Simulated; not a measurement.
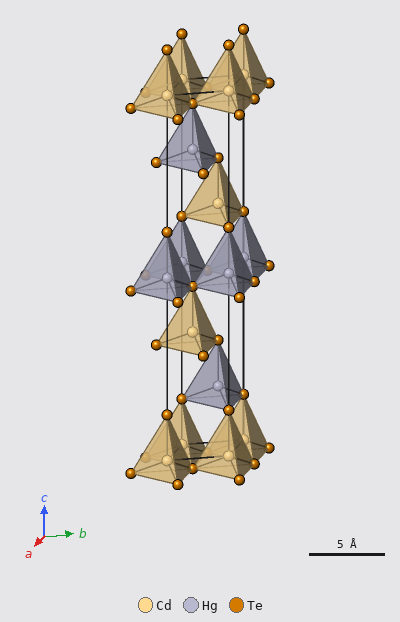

Figure 1. The input geometry (polyhedral view of the cell 3 times as large as that of the calculation, set on its symmetry axes, seen slightly off an axis; polyhedra are completed across the faces of the cell).

## CdHgTe₂: single-point calculation

The run: single-point calculation of CdHgTe₂ (R3m, 4 atoms in the cell). Method and program: DFT, PBEsol, plane waves, PAW, no spin polarisation.

The structure derives from a Materials Project entry. The run did not end well.

What the program printed
```
basis.fft_grid_basis auto: the FFT boxes are laid along the combinations [[1, 0, -1], [0, 1, -1], [0, 0, 1]] of the cell's own vectors, 4.328, 4.328 and 8.825 Å long. The dense box has 30×30×60 points. Along the cell's own vectors, as sized, it would have 60×60×60, 4.00 times as many. Of the 6 symmetry operations that the crystal satisfies within crystal.symmetry.tolerance (time reversal apart; of a slab, those that keep its plane) the dense box along the cell's own vectors carries 6, and the one as laid loses 4 of those. basis.fft_grid_basis: typed keeps the cell's own vectors: state it where this run's energies or levels are differenced outside the engine with another run's, or held beside a run that keeps those vectors.
Engine: dft, x86_64-unknown-linux-gnu
Pseudopotentials: kind: paw
Pseudopotential: Cd, paw, valence charge 20, recommended cutoff 420 eV (normal), Cd.paw
Pseudopotential: Hg, paw, valence charge 20, recommended cutoff 420 eV (normal), Hg.paw
Pseudopotential: Te, paw, valence charge 16, recommended cutoff 420 eV (normal), Te.paw
Functional definition: PBEsol
  exchange = pbesol_x
  correlation = pbesol_c
Crystal: 4 atoms, lattice volume = 137.288 Å³
Basis set: ecut = 420 eV, 2699 PW (Γ), FFT grids on a1−a3, a2−a3, a3, exchange–correlation on 60×60×120 points (8 copies of the dense FFT grid, shifted against one another)
Bands: 44, of which v1, the nominal top of the filled ones, is band 36 counted from 1 (35 counted from 0)
Symmetry: 6 space group operations
Space group: R3m (ITA 160), of the structure as read, at distance tolerance 5.2e-5 Å
k-points: 189 of 1728 (time reversal used)
Non-local potential: Cd, projectors of the file, l = 0: 3, l = 1: 2, l = 2: 2, l = 3: 1
Non-local potential: Hg, projectors of the file, l = 0: 3, l = 1: 2, l = 2: 2, l = 3: 1
Non-local potential: Te, projectors of the file, l = 0: 2, l = 1: 2, l = 2: 2, l = 3: 2
PAW form: soft (Blöchl's): semilocal exchange-correlation on the pseudo side does not see the compensation charge
PAW frozen core: Cd, regenerated for the run's functional, and the local potential with it (the file was generated under x = pbe(κ = 0.804, μ = 0.2195149727645171), c = pbe(β = 0.06672455060314922))
PAW frozen core: Hg, regenerated for the run's functional, and the local potential with it (the file was generated under x = pbe(κ = 0.804, μ = 0.2195149727645171), c = pbe(β = 0.06672455060314922))
PAW frozen core: Te, regenerated for the run's functional, and the local potential with it (the file was generated under x = pbe(κ = 0.804, μ = 0.2195149727645171), c = pbe(β = 0.06672455060314922))
PAW one-centre angular grid: Cd, 590 points (default); XC on 64 Gauss nodes
PAW one-centre angular grid: Hg, 590 points (default); XC on 64 Gauss nodes
PAW one-centre angular grid: Te, 590 points (default); XC on 64 Gauss nodes
Initial density: superposition of atomic densities (neutral atoms: chi_scale 0, normalization atom), corrected by the library's trained network
Initial wavefunctions: pseudopotential atomic-orbital guess
Functional: x = pbesol(κ = 0.804, μ = 0.12345679012345678), c = pbesol(β = 0.046)
SCF iter   1: F=—  HF=-35655.570895 eV  |F-HF|=—  |Δ(HF+E_count)|=         —  Δρ=3.36e-3  dr2=2.64e-2  ethr=1.77e-3  ⟨swp⟩=6.3  Hψ=82901  notcnv=0
preconditioner: auto → Resta (q_TF=auto, 2.450 Å⁻¹)  ε∞=4.1  [insulator: Δε(μ)=0.310 eV  Ē_g=10.887 eV  σ=0.150 eV  W_gap=0.52  n_scr=36 (ndim 8)  ℏωp=19.0 eV  f_vac=0.189  D(μ)=0.05/eV (n_scr^D=0)  ε∞_Penn≈4.1]
SCF iter   2: F=—  HF=-35655.564400 eV  |F-HF|=—  |Δ(HF+E_count)|=   6.49e-3  Δρ=1.31e-3  dr2=4.96e-3  ethr=3.66e-5  ⟨swp⟩=5.0  Hψ=46044  notcnv=0
SCF iter   3: F=—  HF=-35655.563818 eV  |F-HF|=—  |Δ(HF+E_count)|=   5.81e-4  Δρ=4.34e-4  dr2=4.91e-4  ethr=6.89e-6  ⟨swp⟩=4.3  Hψ=43006  notcnv=0
Error: did not converge after 3 iterations: dr2 = 4.91e-4 (threshold 1.00e-7), under the density mixer `msr1`, which `scf.mixing.algorithm: auto` chose by the deck's other keys (type `scf.mixing.algorithm: msr1` to keep it); raise `scf.max_iter`, which need not help a stalled SCF, or adjust the mixing (`scf.mixing`) or, under a smearing, its width (`scf.occupations.width`, in either direction: another width is another result); this SCF holds its density and magnetisation to the symmetry operations that it keeps, and cannot end on a state that breaks one of them: if the state sought breaks one, re-run with `crystal.symmetry.detect: false`, without `crystal.symmetry.time_reversal: true`, on a non-collinear deck whose state breaks time reversal, with `crystal.symmetry.time_reversal: false` beside it (there exact exchange or a DFT+U term alone can polarise the run; a magnetic state wants starting moments), where the deck allows it (that run may end on another state, and need not converge either); this run sums exchange and correlation on more points than the dense box has (`basis.xc_grid`), where a deck that converges on the dense box may not converge: try another level (where the key is left out runs that use forces, runs that use the stress, dielectric runs by a finite field, finite-displacement phonons, runs of phonons.displacement_patterns under a GGA or a meta-GGA, phonons by method: dfpt, dielectric runs by the response, runs on support functions, runs on PAW files under a meta-GGA or a hybrid on one, runs at kind: all_electron or under a hybrid on a GGA, runs under a text's formulas of a gradient, and runs on PAW files that evaluate rPW86 or Becke's exchange or LYP's correlation can take a finer level, which can go by the root key accuracy; a number is taken as typed), or, where it is served, `1`, the dense box, on which forces and the stress change with where the atoms sit on the grid; a lower level also moves a field's Born charges, by the response (dielectric, § Limitations, in the input reference) or by a finite field; under a meta-GGA, try another mixer (`scf.mixing.algorithm: anderson` or `broyden`); mind that the stability of the state on which such a run converges can go unchecked at the default of `scf.lower_state_search`; see `basis.xc_grid`, Limitations — the other mixer that `auto` picks from is left to try (`scf.mixing.algorithm: broyden`); it can need more iterations, either can converge an SCF that the other leaves open, and the two can end on different states; the input reference at `scf.mixing.algorithm` says more, and from which start to try it
```

This output came from the following input.

The input
```yaml
crystal:
  lattice:
    - [2.1639202029, 1.2493399115, 8.4636926943]
    - [-2.1639202029, 1.2493399115, 8.4636926943]
    - [0.0, -2.4986798234, 8.4636926942]
  atoms:
    - { symbol: Cd, position: [0.9997407479, 0.9997407479, 0.9997407479] }
    - { symbol: Hg, position: [0.499960314, 0.499960314, 0.499960314] }
    - { symbol: Te, position: [0.1248852261, 0.1248852261, 0.1248852261] }
    - { symbol: Te, position: [0.625413712, 0.625413712, 0.625413712] }
basis:
  ecutwfc: 420
kpoints:
  mp_grid: { grid: [12, 12, 12] }
hamiltonian:
  xc: pbesol
scf:
  occupations: { method: gaussian, width: 0.15 }
  max_iter: 3
output:
  forces: true
  eigenvalues: true
  stress: true
```

Command:
```bash
dft run input.yaml --threads 1 --pin off --max-ram 2560MiB --backend cpu --events-out ev --progress --plain --runs-dir out
```

What the run reported

```tsv
quantity	value
outcome	not converged
space group (tolerance 0.01 Å)	R3m (160)
hardware	1 thread of AMD EPYC (Zen 5), 64 GiB of memory available, shared host
wall time	24 s
peak memory	0.95 GiB
```

The input was spoiled on purpose: too few SCF iterations. The cap is below what the field needs. The run did not converge: “did not converge after 3 iterations: dr2 = 4.91e-4 (threshold 1.00e-7), under the density mixer `msr1`, which `scf.mixing.algorithm: auto` chose by the deck's other keys (type `scf.mixing.algorithm: msr1` to keep it) …” Its last values are not results.
